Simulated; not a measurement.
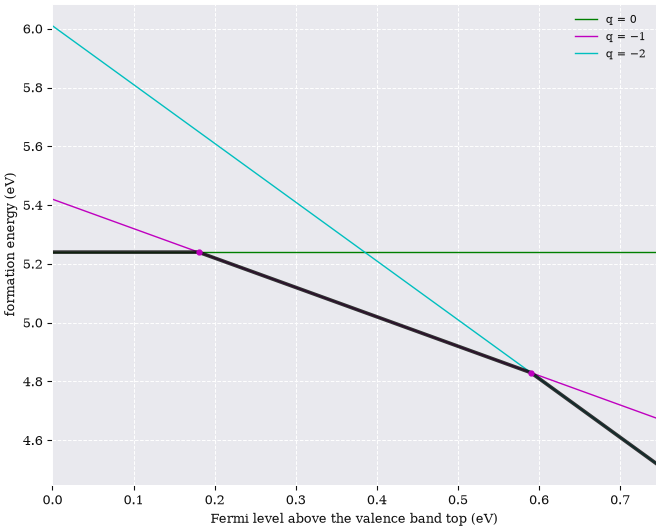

The plot gives the computed formation energy of each charge state against the Fermi level for vacancy (removed Zn) in ZnO. The thick line follows the lowest charge state; the axis spans the host's computed gap.

Structure:
```xyz
4
Lattice="3.2794 0.0000 0.0000 -1.6397 2.8400 0.0000 0.0000 0.0000 5.2932" Properties=species:S:1:pos:R:3 pbc="T T T"
Zn    1.6397    0.9467    2.6498
Zn    0.0000    1.8933    0.0032
O     1.6397    0.9467    4.6564
O     0.0000    1.8933    2.0098
```

Method: charge states of a point defect in a periodic supercell, each relaxed, energies over the elements' standard states with the Fermi level at the host's valence band top, point-charge and potential alignment terms added, no band filling term, levels over that top; plane waves with PAW datasets; energies extrapolated to zero smearing. Level: PBE, allowed.

host atoms in supercell 36; wave cutoff 420 eV; k mesh 2×2×2; occupations Gaussian; smearing width 0.01 eV; k shift (0.5, 0.5, 0.5) (mesh steps); start displacement 0.05 Å; defect kind vacancy; removed element Zn; defect place (0.6667, 0.3333, 0.5006) (fraction of the host cell vector); host gap 0.744 eV; static dielectric xx yy zz (10.55, 10.55, 11.59).

Where do the charge transition levels lie?

The stable charge changes at 0.18 eV (0/−1) and 0.59 eV (−1/−2) above the valence band top.

Which charge is stable in p-type, intrinsic and n-type conditions?

Of the charges run, the lowest is 0 at the valence band top, −1 at mid-gap and −2 at the conduction band bottom, 0.74 eV higher.

Note: a crossing between the sampled k points may be missed; charged cell in a neutralising background; coarse k mesh; narrow smearing for a metal; potential alignment in doubt; random start near the defect, other minima possible; small supercell; starting moments lost.

Wall times: PBE single point (36 atoms), 4.3 s on 4 threads of Intel Xeon 6975P-C (Granite Rapids); PBE relaxation (3 runs, 35 atoms), 2.7 to 3.2 min each on 4 threads of Intel Xeon Platinum 8375C (Ice Lake). Launch command: `dft run input.yaml --threads 4 --pin off --max-ram 10240MiB --backend cpu --events-out ev --progress --plain --runs-dir out`. The times give a sense of scale, and aren't a controlled comparison. The machines were shared with other jobs. The program was a development build.
